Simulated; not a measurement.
System: InGaP$_{2}$, space group R3m (No. 160), 4 atoms in the primitive cell. Cell and atoms are relaxed at each pressure; at 0 GPa, a = 3.999 Å, c = 19.682 Å (hexagonal axes). PBEsol, built-in PAW, no spin polarisation, no spin-orbit coupling, 8×8×8 k mesh, 420 eV cutoff, Fermi-Dirac smearing of 0.05 eV.

At 0 GPa the lowest conduction levels at the points plotted lie 0.66 eV (Γ), 1.17 eV (F), 1.16 eV (Z) and 1.86 eV (L) above the valence top at Γ.

How does each level move from 0 GPa to 10 GPa?

Γ rises by 0.47 eV, F falls by 0.11 eV, Z rises by 0.22 eV and L falls by 0.20 eV. Straight lines through the points have slopes of +47 at Γ, −12 at F, +22 at Z and −20 at L (meV per GPa). Going by straight lines between the points, the lowest is the one at Γ up to about 8.87 GPa and the one at F beyond. With the valence top at Γ, the lowest of these transitions turns from direct to indirect near 8.87 GPa.

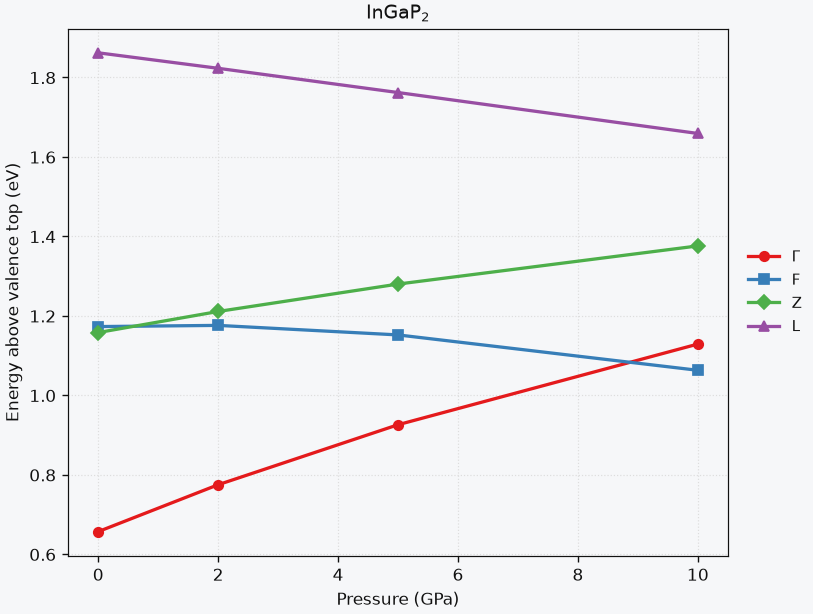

Lowest conduction level at each named k point, counted from the valence-band top at Γ. In reduced coordinates of the cell that was run, F is (0.5, 0.5, 0), Z is (0.5, 0.5, 0.5) and L is (0.5, 0, 0).

```
pressure  Γ (eV)  F (eV)  Z (eV)  L (eV)  volume (Å³/atom)
   0 GPa    0.66    1.17    1.16    1.86             22.72
   2 GPa    0.77    1.18    1.21    1.82             22.14
   5 GPa    0.93    1.15    1.28    1.76             21.41
  10 GPa    1.13    1.06    1.38    1.66             20.40
```

Spin-orbit coupling is left out, which matters for In. The PAW data sets were made with another functional. LDA, GGA and most meta-GGA functionals understate gaps. The cell comes from a database of computed structures, and whether it is the stable form of this composition wasn't checked.

Cost: 4 timed runs behind this (PBEsol cell relaxation; inputs of 4 atoms) needed 34 to 48 s of wall time each, on 2 threads of Intel Xeon Platinum 8259CL (Skylake/Cascade Lake). Launch command: `dft run input.yaml --threads 2 --pin off --max-ram 5632MiB --backend cpu --events-out ev --progress --plain --runs-dir out`. The hosts were shared, so the times are rough. The program was a development build.
